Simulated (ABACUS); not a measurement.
Electronic-structure run, with input and output: Mg$_{3}$Sb$_{2}$ (part 2 of 2)

Continued. System: Mg$_{3}$Sb$_{2}$ (P-3m1, 5 atoms in the cell). Method: Kohn-Sham DFT of a periodic cell, LDA, PseudoDojo NC SR 0.4.1 LDA standard, no spin polarisation (ABACUS 3.10.1); cutoff 1142.88 eV, 6×6×3 k-mesh, fermi-dirac of 0.05 eV. The structure derives from an entry of the Crystallography Open Database.

Geometry of the input (Å; fractional positions):
```
4.5820  0.0000  0.0000
-2.2910  3.9681  0.0000
0.0000  0.0000  7.2440
Sb 0.6667  0.3333  0.7650
Sb 0.3333  0.6667  0.2350
Mg 0.0000  0.0000  0.0000
Mg 0.6667  0.3333  0.3700
Mg 0.3333  0.6667  0.6300
```

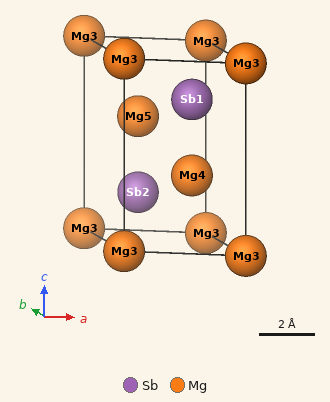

Figure 1. The structure as given in the input (spheres-only view of the cell of the calculation, seen slightly off an axis; atoms are numbered from 1 in the order of the input). An atom can appear more than once, as a periodic image.

What the program printed, continued:
```
----------------------------------------------------------
     Energy           Rydberg                 eV
----------------------------------------------------------
 E_KohnSham     -718.7257139138      -9778.7650083460
 E_Harris       -719.5557592081      -9790.0583539468
 E_Fermi        0.5285666289         7.1915179258
----------------------------------------------------------

 PW ALGORITHM --------------- ION=   1  ELEC=   3--------------------------------

 Density error is 0.00057645094771
                          Error Threshold = 9.0131977369e-06
----------------------------------------------------------
     Energy           Rydberg                 eV
----------------------------------------------------------
 E_KohnSham     -718.7260504617      -9778.7695873150
 E_Harris       -718.7675630753      -9779.3343953987
 E_Fermi        0.5273352624         7.1747643243
----------------------------------------------------------

 PW ALGORITHM --------------- ION=   1  ELEC=   4--------------------------------

 Density error is 1.37176660199e-05
                          Error Threshold = 9.60751579517e-07
----------------------------------------------------------
     Energy           Rydberg                 eV
----------------------------------------------------------
 E_KohnSham     -718.7260967203      -9778.7702166956
 E_Harris       -718.7400951579      -9778.9606752103
 E_Fermi        0.5276735931         7.1793675498
----------------------------------------------------------

 PW ALGORITHM --------------- ION=   1  ELEC=   5--------------------------------

 Density error is 5.44206248121e-07
                          Error Threshold = 2.28627766999e-08
----------------------------------------------------------
     Energy           Rydberg                 eV
----------------------------------------------------------
 E_KohnSham     -718.7261000632      -9778.7702621771
 E_Harris       -718.7221286717      -9778.7162286241
 E_Fermi        0.5276322819         7.1788054821
----------------------------------------------------------

 PW ALGORITHM --------------- ION=   1  ELEC=   6--------------------------------

 Density error is 8.20859801652e-08
                          Error Threshold = 9.07010413535e-10
----------------------------------------------------------
     Energy           Rydberg                 eV
----------------------------------------------------------
 E_KohnSham     -718.7261001630      -9778.7702635357
 E_Harris       -718.7253232367      -9778.7596929109
 E_Fermi        0.5276566378         7.1791368621
----------------------------------------------------------

 PW ALGORITHM --------------- ION=   1  ELEC=   7--------------------------------

 Density error is 3.67429124022e-09
                          Error Threshold = 1.36809966942e-10
----------------------------------------------------------
     Energy           Rydberg                 eV
----------------------------------------------------------
 E_KohnSham     -718.7261001743      -9778.7702636889
 E_KS(sigma->0) -718.7260409325      -9778.7694576632
 E_Harris       -718.7260053403      -9778.7689734060
 E_band         -105.3437316721      -1433.2749993242
 E_one_elec     -444.6840895891      -6050.2374283547
 E_Hartree      227.7227940292       3098.3275632777
 E_xc           -135.7098165208      -1846.4267792173
 E_Ewald        -366.0548696100      -4980.4320073432
 E_entropy(-TS) -0.0001184835        -0.0016120513
 E_descf        0.0000000000         0.0000000000
 E_exx          0.0000000000         0.0000000000
 E_Fermi        0.5276623996         7.1792152553
----------------------------------------------------------

 charge density convergence is achieved
 final etot is -9778.7702637 eV
 EFERMI = 7.1792152553 eV

 STATE ENERGY(eV) AND OCCUPATIONS    NSPIN == 1
 1/5 kpoint (Cartesian) = 0.0000 0.0000 0.0000 (11559 pws)
       1       -69.1723      0.0185185
       2       -68.3876      0.0185185
       3       -68.3864      0.0185185
       4       -36.5745      0.0185185
       5       -36.5685      0.0185185
       6       -36.5685      0.0185185
       7       -35.8202      0.0185185
       8       -35.8202      0.0185185
       9       -35.8170      0.0185185
      10       -35.8144      0.0185185
      11       -35.8144      0.0185185
      12       -35.8112      0.0185185
      13       -20.9872      0.0185185
      14       -20.9872      0.0185185
      15       -20.9871      0.0185185
      16       -20.9871      0.0185185
      17       -20.9790      0.0185185
      18       -20.9790      0.0185185
      19       -20.9677      0.0185185
      20       -20.9677      0.0185185
      21       -20.9653      0.0185185
      22       -20.9653      0.0185185
      23       -3.14751      0.0185185
      24       -1.96106      0.0185185
      25        2.29768      0.0185185
      26        6.09616      0.0185185
      27        6.09616      0.0185185
      28        6.80189      0.0185087
      29        6.80189      0.0185087
      30        7.11138      0.0147262
      31        8.11627    1.34402e-10
      32        8.37866    7.06844e-13
      33        10.2754    2.36718e-29
      34        10.2754    2.36718e-29
      35        11.2275    1.27182e-37
      36        11.3043    2.73838e-38
      37        11.3043    2.73838e-38
      38        12.1292    1.87226e-45
      39        12.3647    1.68655e-47
      40        12.3647    1.68655e-47
      41        12.6694    3.80403e-50
      42        12.6694    3.80403e-50

 2/5 kpoint (Cartesian) = -0.036374 0.021001 0.0000 (11572 pws)
       1       -69.1723       0.111111
       2       -68.3875       0.111111
       3       -68.3865       0.111111
       4       -36.5745       0.111111
       5       -36.5685       0.111111
       6       -36.5685       0.111111
       7       -35.8204       0.111111
       8       -35.8204       0.111111
       9       -35.8178       0.111111
      10       -35.8142       0.111111
      11       -35.8136       0.111111
      12       -35.8112       0.111111
      13       -20.9876       0.111111
      14       -20.9871       0.111111
      15       -20.9871       0.111111
      16       -20.9866       0.111111
      17       -20.9787       0.111111
      18       -20.9787       0.111111
      19       -20.9676       0.111111
      20       -20.9675       0.111111
      21       -20.9655       0.111111
      22       -20.9650       0.111111
      23       -2.96454       0.111111
      24       -1.85929       0.111111
      25        2.53504       0.111111
      26        4.72076       0.111111
      27        5.47422       0.111111
      28        5.66695       0.111111
      29        6.74391       0.111093
      30        6.86908       0.110887
      31        8.84074    4.11087e-16
      32        9.28561    5.62127e-20
      33        10.0745    7.89550e-27
      34        10.5764    3.45488e-31
      35        10.6158    1.56979e-31
      36        11.0131    5.56308e-35
      37        11.3288    1.00587e-37
      38        11.8496    3.01373e-42
      39        12.3058    3.28435e-46
      40        12.5729    1.57343e-48
      41        13.7382    1.18815e-58
      42        14.0407    2.80230e-61

 3/5 kpoint (Cartesian) = -0.072748 0.042001 0.0000 (11542 pws)
       1       -69.1723       0.111111
       2       -68.3873       0.111111
       3       -68.3866       0.111111
       4       -36.5745       0.111111
       5       -36.5686       0.111111
       6       -36.5685       0.111111
       7       -35.8207       0.111111
       8       -35.8207       0.111111
       9       -35.8188       0.111111
      10       -35.8139       0.111111
      11       -35.8124       0.111111
      12       -35.8112       0.111111
      13       -20.9883       0.111111
      14       -20.9872       0.111111
      15       -20.9867       0.111111
      16       -20.9857       0.111111
      17       -20.9781       0.111111
      18       -20.9781       0.111111
      19       -20.9674       0.111111
      20       -20.9671       0.111111
      21       -20.9659       0.111111
      22       -20.9645       0.111111
      23       -2.48784       0.111111
      24       -1.68282       0.111111
      25        3.06713       0.111111
      26        3.32790       0.111111
      27        4.05439       0.111111
      28        5.13230       0.111111
      29        5.90925       0.111111
      30        6.45104       0.111111
      31        7.94048    2.71318e-08
      32        9.25446    1.04805e-19
      33        9.58380    1.44475e-22
      34        10.2337    3.26994e-28
      35        11.3785    3.72574e-38
      36        12.1402    9.02610e-45
      37        12.5716    1.61430e-48
      38        12.7952    1.84631e-50
      39        13.8499    1.27297e-59
      40        14.3657    4.21333e-64
      41        14.3976    2.22592e-64
      42        14.7913    8.46544e-68

 4/5 kpoint (Cartesian) = 0.10912 0.18901 0.0000 (11526 pws)
       1       -69.1723      0.0555556
       2       -68.3872      0.0555556
       3       -68.3868      0.0555556
       4       -36.5745      0.0555556
       5       -36.5686      0.0555556
       6       -36.5685      0.0555556
       7       -35.8208      0.0555556
       8       -35.8208      0.0555556
       9       -35.8192      0.0555556
      10       -35.8138      0.0555556
      11       -35.8118      0.0555556
      12       -35.8114      0.0555556
      13       -20.9886      0.0555556
      14       -20.9872      0.0555556
      15       -20.9865      0.0555556
      16       -20.9853      0.0555556
      17       -20.9778      0.0555556
      18       -20.9778      0.0555556
      19       -20.9672      0.0555556
      20       -20.9669      0.0555556
      21       -20.9663      0.0555556
      22       -20.9643      0.0555556
      23       -2.09699      0.0555556
      24       -1.69484      0.0555556
      25        2.56750      0.0555556
      26        3.43091      0.0555556
      27        3.99745      0.0555556
      28        4.92945      0.0555556
      29        4.95053      0.0555556
      30        6.30175      0.0555556
      31        7.62909    6.87244e-06
      32        9.13424    5.80172e-19
      33        9.23468    7.78288e-20
      34        10.0321    9.21522e-27
      35        12.3845    3.40709e-47
      36        12.4638    6.97830e-48
      37        12.8526    2.92608e-51
      38        13.5382    3.24570e-57
      39        14.8511    1.28010e-68
      40        15.1554    2.91086e-71
      41        15.3951    2.41393e-73
      42        15.4685    5.56091e-74

 5/5 kpoint (Cartesian) = -0.036374 0.063002 0.0000 (11555 pws)
       1       -69.1723       0.111111
       2       -68.3874       0.111111
       3       -68.3866       0.111111
       4       -36.5745       0.111111
       5       -36.5686       0.111111
       6       -36.5685       0.111111
       7       -35.8207       0.111111
       8       -35.8205       0.111111
       9       -35.8186       0.111111
      10       -35.8140       0.111111
      11       -35.8127       0.111111
      12       -35.8111       0.111111
      13       -20.9878       0.111111
      14       -20.9875       0.111111
      15       -20.9866       0.111111
      16       -20.9861       0.111111
      17       -20.9783       0.111111
      18       -20.9782       0.111111
      19       -20.9674       0.111111
      20       -20.9673       0.111111
      21       -20.9657       0.111111
      22       -20.9648       0.111111
      23       -2.63103       0.111111
      24       -1.71594       0.111111
      25        2.98834       0.111111
      26        3.88391       0.111111
      27        4.00990       0.111111
      28        5.24028       0.111111
      29        6.01995       0.111111
      30        6.30716       0.111111
      31        8.72745    3.96278e-15
      32        9.82770    1.09976e-24
      33        9.94981    9.56427e-26
      34        10.4131    9.04238e-30
      35        10.4643    3.25285e-30
      36        11.3662    4.76065e-38
      37        12.1144    1.51157e-44
      38        12.8058    1.49243e-50
      39        13.0728    7.15092e-53
      40        13.7680    6.55493e-59
      41        14.5644    7.92820e-66
      42        15.2277    1.37263e-71

------------------------------------------------------------------------------------------
 TOTAL-FORCE (eV/Angstrom)
------------------------------------------------------------------------------------------
                       Sb1         0.0000000000         0.0000000000         0.3304609231
                       Sb2         0.0000000000         0.0000000000        -0.3304609231
                       Mg1         0.0000000000         0.0000000000         0.0000000000
                       Mg2         0.0000000000         0.0000000000        -0.1592690922
                       Mg3         0.0000000000         0.0000000000         0.1592690922
------------------------------------------------------------------------------------------

----------------------------------------------------------------
 TOTAL-STRESS (KBAR)
----------------------------------------------------------------
       -22.3836746949        -0.0000000000         0.0000000000
         0.0000000000       -22.3836746954        -0.0000000000
         0.0000000000         0.0000000000       -13.8382336953
----------------------------------------------------------------
 TOTAL-PRESSURE: -19.535194 KBAR

 --------------------------------------------
 !FINAL_ETOT_IS -9778.7702636888516281 eV
 --------------------------------------------
```

Standard output:
```
ABACUS v3.10.1

               Atomic-orbital Based Ab-initio Computation at UStc

 dft_functional readin is: pz
 dft_functional in pseudopot file is: SLAPWNOGXNOGC
 Please make sure this is what you need
 dft_functional readin is: pz
 dft_functional in pseudopot file is: SLAPWNOGXNOGC
 Please make sure this is what you need

%%%%%%%%%%%%%%%%%%%%%%%%%%%%%%%%%%%%%%%%%%%%%%%%%%%%%%%%%%%%%%%%%%%%%%%%%%%%%%%%%%%%%%%%%%%%%%%%%%%%%%%%%
 Warning: the number of valence electrons in pseudopotential > 5 for Sb: [Kr] 4d10 5s2 5p3
 Warning: the number of valence electrons in pseudopotential > 2 for Mg: [Ne] 3s2
 Pseudopotentials with additional electrons can yield (more) accurate outcomes, but may be less efficient.
 If you're confident that your chosen pseudopotential is appropriate, you can safely ignore this warning.
%%%%%%%%%%%%%%%%%%%%%%%%%%%%%%%%%%%%%%%%%%%%%%%%%%%%%%%%%%%%%%%%%%%%%%%%%%%%%%%%%%%%%%%%%%%%%%%%%%%%%%%%%

 UNIFORM GRID DIM        : 54 * 54 * 80
 UNIFORM GRID DIM(BIG)   : 54 * 54 * 80
 ---------------------------------------------------------
 Self-consistent calculations for electrons
 ---------------------------------------------------------
 SPIN    KPOINTS         PROCESSORS  THREADS
 1       17              4           4
 ---------------------------------------------------------
 Use plane wave basis
 ---------------------------------------------------------
 ELEMENT NATOM       XC
 Sb      2
 Mg      3
 ---------------------------------------------------------
 Initial plane wave basis and FFT box
 ---------------------------------------------------------
 -------------------------------------------
 SELF-CONSISTENT :
 -------------------------------------------
 START CHARGE      : atomic
 ITER       ETOT/eV          EDIFF/eV         DRHO     TIME/s
 DA1     -9.77844676e+03   0.00000000e+00   1.6104e-01   7.41
 DA2     -9.77876501e+03  -3.18252173e-01   5.4079e-03   3.36
 DA3     -9.77876959e+03  -4.57896894e-03   5.7645e-04   3.47
 DA4     -9.77877022e+03  -6.29380621e-04   1.3718e-05   3.41
 DA5     -9.77877026e+03  -4.54814741e-05   5.4421e-07   4.49
 DA6     -9.77877026e+03  -1.35865595e-06   8.2086e-08   3.73
 DA7     -9.77877026e+03  -1.53124355e-07   3.6743e-09   3.36
----------------------------------------------------------------
 TOTAL-STRESS (KBAR)
----------------------------------------------------------------
       -22.3836746949        -0.0000000000         0.0000000000
         0.0000000000       -22.3836746954        -0.0000000000
         0.0000000000         0.0000000000       -13.8382336953
----------------------------------------------------------------
 TOTAL-PRESSURE: -19.535194 KBAR
```

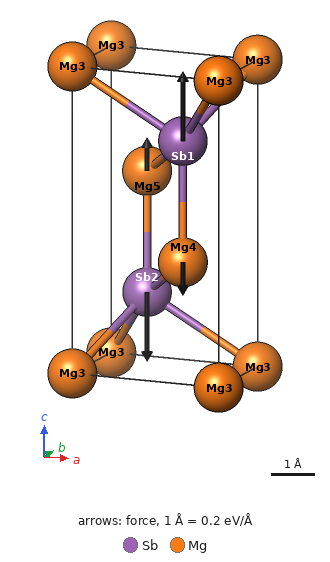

Figure 2. Forces on the atoms as black arrows (ball-and-stick view of the cell of the calculation, seen slightly off an axis; atoms are numbered from 1 in the order of the input). The largest act on Sb1, Sb2 (0.33 eV/Å); Mg4, Mg5 (0.16 eV/Å). The geometry is not a stationary point of this energy.
